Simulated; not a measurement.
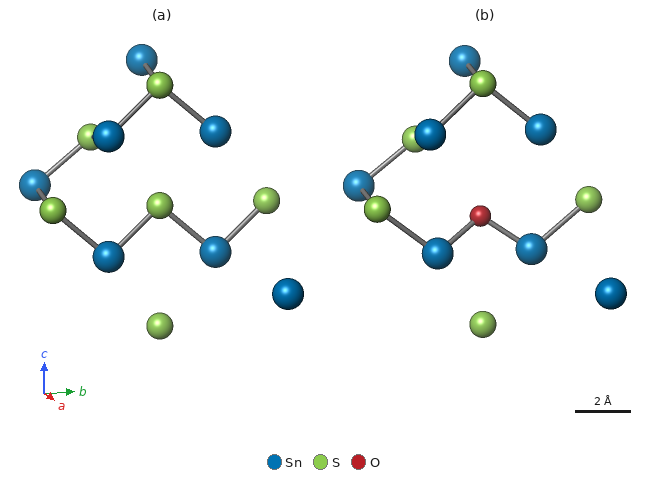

Left: perfect SnS. Right: the same region with one point defect, after relaxing the atoms in a supercell of 32 sites. A ball-and-stick model of the atoms within 6.0 Å of one point, in a slice 3.4 Å thick across the line of sight, seen slightly off an axis.

The calculation used an electronic-structure code, DFT PBE, scalar-relativistic, plane waves, PAW. Settings: plane-wave cutoff 420 eV; k-point mesh 2 × 2 × 2; occupations gaussian; smearing width 0.01 eV; collinear spin. The cell is small and the k-mesh coarse, so the numbers are rough. A uniform background neutralises the charged cell. The axes drawn are those of the host's conventional cell.

**Which defect is it?**

A sulfur atom is replaced by oxygen.

The charge state of the cell is −1.

**How does the lattice respond?**

In the host the S atom has 3 Sn at 2.66 to 2.68 Å; the O atom ends with 3 Sn at 2.20 to 2.22 Å. Of the host's atoms, a tin atom moves furthest from its site, by 0.28 Å. The O atom itself moves 0.59 Å from where it was put.

Limits of the set-up: layers or molecules are held without a dispersion correction, so any spacing between them is unreliable.

Wall times with 32 atoms in the input, where recorded: PBE single point, 17 s on 4 threads of Arm Neoverse V1; PBE relaxation, 7.1 min on 4 threads of virtual AMD Turin (Zen 5). Each time covers all that its run computed. The machines were shared, and the program was a development build.
